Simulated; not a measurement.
The structure in question:

```yaml
crystal:
  lattice:
    - [6.72299, 0.00000, 0.00000]
    - [0.00000, 15.66362, 0.00000]
    - [0.00000, 0.00000, 4.08591]
  atoms:
    - { symbol: La, position: [0.27148, 0.84445, 0.00000] }
    - { symbol: La, position: [0.22852, 0.34445, 0.50000] }
    - { symbol: La, position: [0.71973, 0.93498, 0.50000] }
    - { symbol: La, position: [0.77148, 0.65555, 0.50000] }
    - { symbol: La, position: [0.21973, 0.56502, 0.00000] }
    - { symbol: La, position: [0.78027, 0.43498, 0.00000] }
    - { symbol: La, position: [0.28027, 0.06502, 0.50000] }
    - { symbol: La, position: [0.72852, 0.15555, 0.00000] }
    - { symbol: S, position: [0.21070, 0.70154, 0.50000] }
    - { symbol: S, position: [0.28930, 0.20154, 0.00000] }
    - { symbol: S, position: [0.71070, 0.79846, 0.00000] }
    - { symbol: S, position: [0.00000, 0.00000, 0.00000] }
    - { symbol: S, position: [0.78930, 0.29846, 0.50000] }
    - { symbol: S, position: [0.50000, 0.50000, 0.50000] }
    - { symbol: N, position: [0.87306, 0.58307, 0.00000] }
    - { symbol: N, position: [0.62694, 0.08307, 0.50000] }
    - { symbol: N, position: [0.12694, 0.41693, 0.00000] }
    - { symbol: N, position: [0.37306, 0.91693, 0.50000] }
```

Summarise the structure in words.

Answer. The structure is one of La$_{4}$S$_{3}$N$_{2}$. It takes space group Pnnm (No. 58) on a primitive orthorhombic lattice. With Z = 2, the cell contains 8 La, 6 S, 4 N. Counting atoms within bonding range gives coordination numbers of La 6, S 5 to 6 (mean 5.3) and N 4.

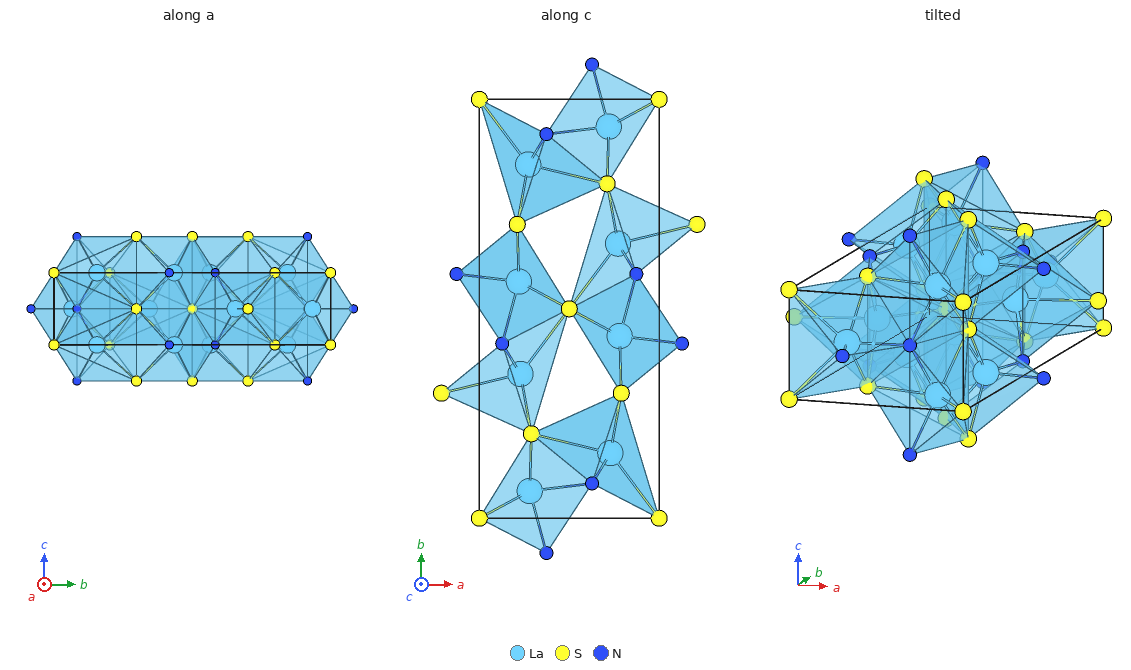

Polyhedral representation of a periodic structure, projected along the a axis, along the c axis and slightly off an axis. One conventional unit cell is framed, with atoms on its boundary repeated. Some neighbours outside the box are added.

Provenance: a structure listed in the Materials Project. Earlier steps of the study may have refined or changed the cell and positions. It was run through an electronic-structure code as a DFT input.

The PBE band structure behind this (18 atoms in its input) took 5.2 s on one NVIDIA H100 GPU, with 4 threads of AMD EPYC 7R13 (Zen 3). The host was shared with other jobs. The program was a development build.
